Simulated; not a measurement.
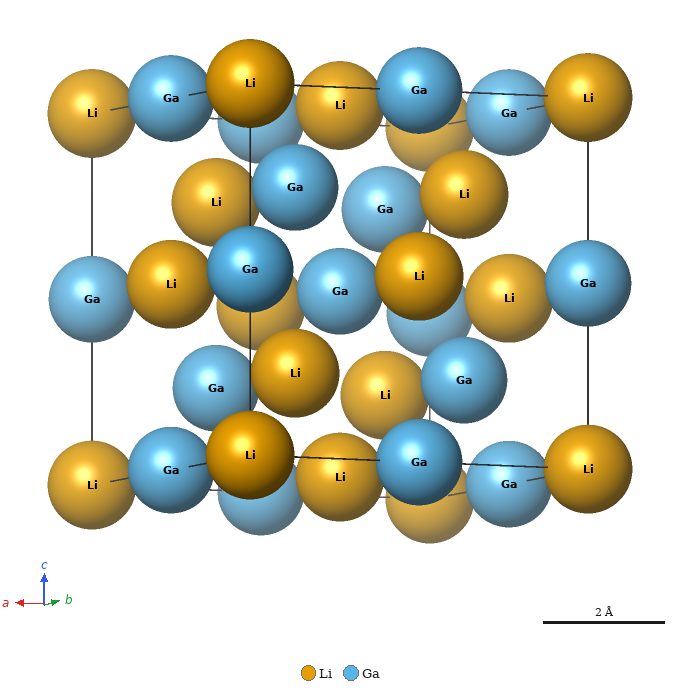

Figure 1. The structure as given in the input (spheres-only view of the cell 4 times as large as that of the calculation, set on its symmetry axes, seen at an oblique angle). An atom can appear more than once, as a periodic image.

## Run report: LiGa, geometry relaxation (part 1 of 2)

- system: LiGa (Fd-3m, 4 atoms in the cell)
- method: DFT LDA, scalar-relativistic, plane waves, PAW, no spin polarisation

The structure derives from an entry of the Crystallography Open Database.

### The program's output
```
Engine: dft, aarch64-unknown-linux-gnu
Pseudopotentials: kind: paw
Pseudopotential: Li, paw, valence charge 3, recommended cutoff 420 eV (normal), Li.paw
Pseudopotential: Ga, paw, valence charge 13, recommended cutoff 420 eV (normal), Ga.paw
Functional definition: SPW92
  exchange = slater_x
  correlation = pw_c
Crystal: 4 atoms, lattice volume = 58.693 Å³
Basis set: ecut = 420 eV, 1139 PW (Γ)
Bands: 20, of which v1, the nominal top of the filled ones, is band 16 counted from 1 (15 counted from 0)
Symmetry: 48 space group operations
Space group: Fd-3m (ITA 227), of the structure as read, at distance tolerance 3.9e-5 Å
k-points: 72 of 1728
Non-local potential: Li, projectors of the file, l = 0: 3, l = 1: 2, l = 2: 1
Non-local potential: Ga, projectors of the file, l = 0: 2, l = 1: 2, l = 2: 3, l = 3: 1
PAW form: soft (Blöchl's): semilocal exchange-correlation on the pseudo side does not see the compensation charge
PAW frozen core: Ga, regenerated for the run's functional, and the local potential with it (the file was generated under x = pbe(κ = 0.804, μ = 0.2195149727645171), c = pbe(β = 0.06672455060314922))
PAW one-centre angular grid: Li, 110 points (default); XC on 64 Gauss nodes
PAW one-centre angular grid: Ga, 590 points (default); XC on 64 Gauss nodes
Initial density: superposition of atomic densities (neutral atoms: chi_scale 0, normalization atom), corrected by the library's trained network
Initial wavefunctions: pseudopotential atomic-orbital guess
Functional: x = slater, c = lda
SCF iter   1: F=—  HF=-7818.741546 eV  |F-HF|=—  |Δ(HF+E_count)|=         —  Δρ=7.64e-3  dr2=1.26e-2  ethr=1.77e-3  ⟨swp⟩=5.0  Hψ=5863  notcnv=0
preconditioner: auto → Kerker (q_TF=auto, 2.466 Å⁻¹)  [metal: Δε(μ)=0.007 eV  Ē_g=15.138 eV  σ=0.100 eV  W_gap=0.04  n_scr=14 (ndim 8)  ℏωp=25.6 eV  f_vac=0.000  D(μ)=0.74/eV (n_scr^D=0)]
SCF iter   2: F=—  HF=-7818.731679 eV  |F-HF|=—  |Δ(HF+E_count)|=   9.87e-3  Δρ=3.85e-3  dr2=4.08e-3  ethr=3.95e-5  ⟨swp⟩=2.0  Hψ=2273  notcnv=0
SCF iter   3: F=—  HF=-7818.729523 eV  |F-HF|=—  |Δ(HF+E_count)|=   2.16e-3  Δρ=9.83e-4  dr2=2.16e-4  ethr=1.28e-5  ⟨swp⟩=2.0  Hψ=2585  notcnv=0
SCF iter   4: F=—  HF=-7818.729393 eV  |F-HF|=—  |Δ(HF+E_count)|=   1.31e-4  Δρ=3.73e-4  dr2=8.29e-5  ethr=6.76e-7  ⟨swp⟩=2.0  Hψ=2160  notcnv=0
SCF iter   5: F=—  HF=-7818.729368 eV  |F-HF|=—  |Δ(HF+E_count)|=   2.42e-5  Δρ=1.21e-4  dr2=8.54e-6  ethr=2.59e-7  ⟨swp⟩=2.2  Hψ=2451  notcnv=0
SCF iter   6: F=—  HF=-7818.729366 eV  |F-HF|=—  |Δ(HF+E_count)|=   1.93e-6  Δρ=1.90e-5  dr2=1.74e-7  ethr=2.67e-8  ⟨swp⟩=2.0  Hψ=2395  notcnv=0
SCF iter   7: F=-7818.729366 eV  HF=-7818.729366 eV  |F-HF|=1.56e-10  |Δ(HF+E_count)|=  4.27e-10  Δρ=2.15e-6  dr2=2.48e-9  ethr=3.13e-10  ⟨swp⟩=8.8  Hψ=9959  notcnv=0
SCF 1 converged in 7 iterations: F = -7818.729366 eV  dr2 = 2.48e-9
  greatest PAW one-centre occupation: 1.000 electrons in one spin orbital (limit 2), on the Li atom at site 1 (counted from 0), in its partial waves of l = 0
relax step   1: F+E_penalty+E_count = -7818.72936635 eV  Δ(F+E_penalty+E_count) = +0.000e0 eV  max|allowed force component| = 5.089e-17 eV/Å  Δτ_max = 0.0000 Å  P = -2.669 GPa  Ω = 58.693 Å³  (7 SCF iters, dr2 threshold 1.00e-7 eV, accepted)
Crystal: 4 atoms, lattice volume = 55.963 Å³
Basis set: ecut = 420 eV, 1067 PW (Γ)
Initial density: handed on by an earlier stage of this run
Initial wavefunctions: those handed on with the density
iter 1 solved again at ethr=7.95e-6 eV; its pass at ethr=3.10e-3 eV (dr2=2.54e-3 eV) is discarded
SCF iter   1: F=—  HF=-7818.758973 eV  |F-HF|=—  |Δ(HF+E_count)|=         —  Δρ=2.05e-3  dr2=2.61e-3  ethr=7.95e-6  ⟨swp⟩=1.1  Hψ=7687  notcnv=0
preconditioner: auto → Kerker (q_TF=auto, 2.486 Å⁻¹)  [metal: Δε(μ)=0.011 eV  Ē_g=15.230 eV  σ=0.100 eV  W_gap=0.06  n_scr=14 (ndim 8)  ℏωp=26.3 eV  f_vac=0.000  D(μ)=0.81/eV (n_scr^D=0)]
SCF iter   2: F=—  HF=-7818.758180 eV  |F-HF|=—  |Δ(HF+E_count)|=   7.93e-4  Δρ=1.18e-3  dr2=7.14e-4  ethr=7.95e-6  ⟨swp⟩=2.0  Hψ=2159  notcnv=0
SCF iter   3: F=—  HF=-7818.757914 eV  |F-HF|=—  |Δ(HF+E_count)|=   2.66e-4  Δρ=5.66e-4  dr2=2.11e-4  ethr=2.23e-6  ⟨swp⟩=2.0  Hψ=2153  notcnv=0
SCF iter   4: F=—  HF=-7818.757829 eV  |F-HF|=—  |Δ(HF+E_count)|=   8.54e-5  Δρ=8.95e-5  dr2=1.78e-6  ethr=6.58e-7  ⟨swp⟩=2.0  Hψ=2451  notcnv=0
SCF iter   5: F=-7818.757833 eV  HF=-7818.757833 eV  |F-HF|=7.54e-8  |Δ(HF+E_count)|=   4.37e-6  Δρ=2.37e-5  dr2=1.60e-7  ethr=1.25e-9  ⟨swp⟩=9.7  Hψ=12443  notcnv=0
SCF 2 converged in 5 iterations: F = -7818.757833 eV  dr2 = 1.60e-7
relax step   2: F+E_penalty+E_count = -7818.75783288 eV  Δ(F+E_penalty+E_count) = -2.847e-2 eV  max|allowed force component| = 5.262e-17 eV/Å  Δτ_max = 0.0000 Å  P = -0.545 GPa  Ω = 55.963 Å³  energy of the carried Pulay correction = +2.979e-4 eV  (5 SCF iters, dr2 threshold 4.00e-7 eV, accepted)
Crystal: 4 atoms, lattice volume = 55.302 Å³
iter 1 solved again at ethr=7.56e-7 eV; its pass at ethr=3.10e-3 eV (dr2=2.42e-4 eV) is discarded
SCF iter   1: F=—  HF=-7818.758996 eV  |F-HF|=—  |Δ(HF+E_count)|=         —  Δρ=5.39e-4  dr2=1.78e-4  ethr=7.56e-7  ⟨swp⟩=2.0  Hψ=7555  notcnv=0
preconditioner: auto → Kerker (q_TF=auto, 2.491 Å⁻¹)  [metal: Δε(μ)=0.007 eV  Ē_g=15.323 eV  σ=0.100 eV  W_gap=0.04  n_scr=14 (ndim 8)  ℏωp=26.4 eV  f_vac=0.000  D(μ)=0.75/eV (n_scr^D=0)]
SCF iter   2: F=—  HF=-7818.758942 eV  |F-HF|=—  |Δ(HF+E_count)|=   5.37e-5  Δρ=3.11e-4  dr2=4.95e-5  ethr=5.55e-7  ⟨swp⟩=2.1  Hψ=2161  notcnv=0
SCF iter   3: F=—  HF=-7818.758923 eV  |F-HF|=—  |Δ(HF+E_count)|=   1.86e-5  Δρ=1.50e-4  dr2=1.45e-5  ethr=1.55e-7  ⟨swp⟩=2.0  Hψ=2158  notcnv=0
SCF iter   4: F=—  HF=-7818.758917 eV  |F-HF|=—  |Δ(HF+E_count)|=   6.23e-6  Δρ=2.39e-5  dr2=1.25e-7  ethr=1.25e-9  ⟨swp⟩=7.1  Hψ=10765  notcnv=0
SCF iter   5: F=-7818.758917 eV  HF=-7818.758917 eV  |F-HF|=8.11e-9  |Δ(HF+E_count)|=   3.27e-7  Δρ=6.28e-6  dr2=1.32e-8  ethr=3.90e-10  ⟨swp⟩=8.4  Hψ=9961  notcnv=0
SCF 3 converged in 5 iterations: F = -7818.758917 eV  dr2 = 1.32e-8
relax step   3: F+E_penalty+E_count = -7818.75891735 eV  Δ(F+E_penalty+E_count) = -1.084e-3 eV  max|allowed force component| = 7.546e-17 eV/Å  Δτ_max = 0.0000 Å  P = +0.062 GPa  Ω = 55.302 Å³  energy of the carried Pulay correction = +3.722e-4 eV  (5 SCF iters, dr2 threshold 4.00e-7 eV, accepted)
Crystal: 4 atoms, lattice volume = 55.369 Å³
iter 1 solved again at ethr=8.33e-9 eV; its pass at ethr=3.10e-3 eV (dr2=2.67e-6 eV) is discarded
SCF iter   1: F=—  HF=-7818.758923 eV  |F-HF|=—  |Δ(HF+E_count)|=         —  Δρ=5.28e-5  dr2=1.65e-6  ethr=8.33e-9  ⟨swp⟩=2.0  Hψ=7403  notcnv=0
preconditioner: auto → Kerker (q_TF=auto, 2.490 Å⁻¹)  [metal: Δε(μ)=0.011 eV  Ē_g=15.335 eV  σ=0.100 eV  W_gap=0.06  n_scr=14 (ndim 8)  ℏωp=26.4 eV  f_vac=0.000  D(μ)=0.75/eV (n_scr^D=0)]
SCF iter   2: F=—  HF=-7818.758923 eV  |F-HF|=—  |Δ(HF+E_count)|=   5.14e-7  Δρ=2.86e-5  dr2=4.32e-7  ethr=5.17e-9  ⟨swp⟩=2.2  Hψ=2140  notcnv=0
SCF iter   3: F=—  HF=-7818.758923 eV  |F-HF|=—  |Δ(HF+E_count)|=   1.75e-7  Δρ=1.40e-5  dr2=1.24e-7  ethr=1.35e-9  ⟨swp⟩=2.0  Hψ=2160  notcnv=0
SCF iter   4: F=-7818.758923 eV  HF=-7818.758922 eV  |F-HF|=2.75e-9  |Δ(HF+E_count)|=   5.07e-8  Δρ=3.30e-6  dr2=2.10e-9  ethr=3.02e-11  ⟨swp⟩=5.6  Hψ=8888  notcnv=0
SCF 4 converged in 4 iterations: F = -7818.758923 eV  dr2 = 2.10e-9
relax step   4: F+E_penalty+E_count = -7818.75892250 eV  Δ(F+E_penalty+E_count) = -5.153e-6 eV  max|allowed force component| = 6.361e-17 eV/Å  Δτ_max = 0.0000 Å  P = -0.001 GPa  Ω = 55.369 Å³  energy of the carried Pulay correction = +3.646e-4 eV  (4 SCF iters, dr2 threshold 9.65e-9 eV, accepted)
Initial wavefunctions: pseudopotential atomic-orbital guess (no wavefunctions were taken with the density)
iter 1 solved again at ethr=4.23e-9 eV; its pass at ethr=3.10e-3 eV (dr2=1.35e-6 eV) is discarded
SCF iter   1: F=—  HF=-7818.758537 eV  |F-HF|=—  |Δ(HF+E_count)|=         —  Δρ=4.32e-5  dr2=3.52e-7  ethr=4.23e-9  ⟨swp⟩=3.3  Hψ=10325  notcnv=0
preconditioner: auto → Kerker (q_TF=auto, 2.490 Å⁻¹)  [metal: Δε(μ)=0.011 eV  Ē_g=15.334 eV  σ=0.100 eV  W_gap=0.06  n_scr=14 (ndim 8)  ℏωp=26.4 eV  f_vac=0.000  D(μ)=0.75/eV (n_scr^D=0)]
SCF iter   2: F=—  HF=-7818.758537 eV  |F-HF|=—  |Δ(HF+E_count)|=   1.59e-7  Δρ=4.73e-5  dr2=5.80e-7  ethr=1.10e-9  ⟨swp⟩=2.0  Hψ=2257  notcnv=0
SCF iter   3: F=—  HF=-7818.758537 eV  |F-HF|=—  |Δ(HF+E_count)|=   4.06e-8  Δρ=1.18e-5  dr2=3.84e-8  ethr=1.10e-9  ⟨swp⟩=2.0  Hψ=2286  notcnv=0
SCF iter   4: F=—  HF=-7818.758537 eV  |F-HF|=—  |Δ(HF+E_count)|=   7.28e-8  Δρ=2.28e-6  dr2=2.73e-9  ethr=1.20e-10  ⟨swp⟩=2.0  Hψ=2308  notcnv=0
SCF iter   5: F=—  HF=-7818.758537 eV  |F-HF|=—  |Δ(HF+E_count)|=   4.87e-9  Δρ=4.64e-7  dr2=1.22e-10  ethr=8.55e-12  ⟨swp⟩=2.0  Hψ=2451  notcnv=0
SCF iter   6: F=-7818.758537 eV  HF=-7818.758537 eV  |F-HF|=5.46e-12  |Δ(HF+E_count)|=  1.64e-11  Δρ=7.85e-8  dr2=6.42e-12  ethr=1.00e-12  ⟨swp⟩=5.2  Hψ=6322  notcnv=0
SCF 5 converged in 6 iterations: F = -7818.758537 eV  dr2 = 6.42e-12
relax step   5: F+E_penalty+E_count = -7818.75853653 eV  Δ(F+E_penalty+E_count) = +3.860e-4 eV  max|allowed force component| = 7.691e-17 eV/Å  Δτ_max = 0.0000 Å  P = +0.001 GPa  Ω = 55.369 Å³  stress off target by 5.23e-4 GPa  SCF on the basis re-selected at this cell (its energy is not comparable with the rows above)  (6 SCF iters)
```

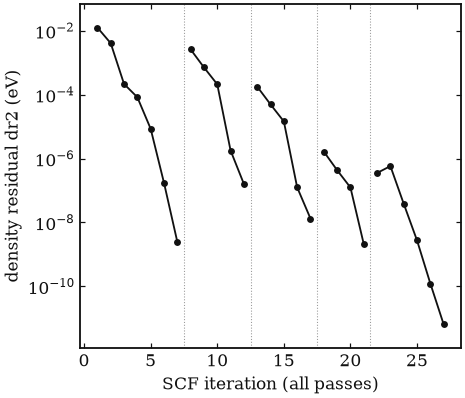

Figure 2. Convergence of the self-consistent field: density residual dr2 against the SCF iteration. The dotted lines part the SCF passes of the relaxation: geometry steps, rejected trials and re-solves on a re-selected basis. The 5 passes take 4 to 7 iterations each, 27 in all.

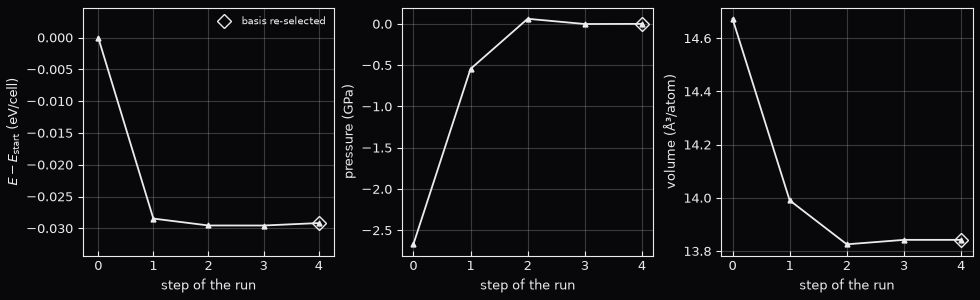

Figure 3. Progress of the relaxation, step by step (the first geometry is step 0 here and step 1 in the log).

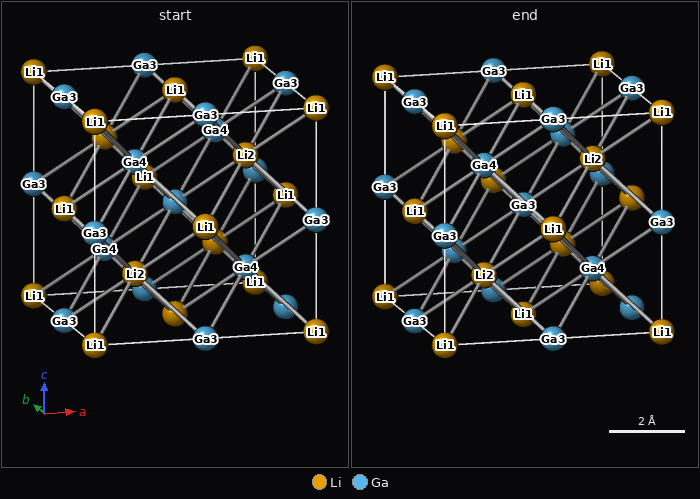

Figure 4. Before (left) and after (right) the relaxation, at one scale (ball-and-stick view of the cell 4 times as large as that of the calculation, set on its symmetry axes, seen slightly off an axis). The energy falls by 29.6 meV per cell of the calculation in 3 geometry steps. All forces vanish by symmetry, so only the cell relaxes. The pressure goes from −2.67 to 0.00 GPa. The atoms keep their places relative to the cell (all moves are under 0.005 Å). Cell: a = b = c 6.169 → 6.050 Å (−1.9 %). Volume −5.7 %. Distances before and after: Li1–Ga4 2.671 → 2.620 Å, Li1–Li2 2.671 → 2.620 Å, Ga3–Ga4 2.671 → 2.620 Å. The space group stays Fd-3m (No. 227). A last SCF at the same geometry on a re-selected plane-wave basis shifts the energy by +0.4 meV per cell of the calculation. (Atoms are counted from 1 in the order of the input.)

Timing: a run of the LDA cell relaxation behind this (4 atoms in its input) took 21 s on one thread of Arm Neoverse V2, with a peak memory of 0.36 GiB. The command was `dft run input.yaml --threads 1 --pin off --max-ram 3072MiB --backend cpu --events-out ev --progress --plain --runs-dir out`. The host was shared, so the time is rough. The program was a development build.
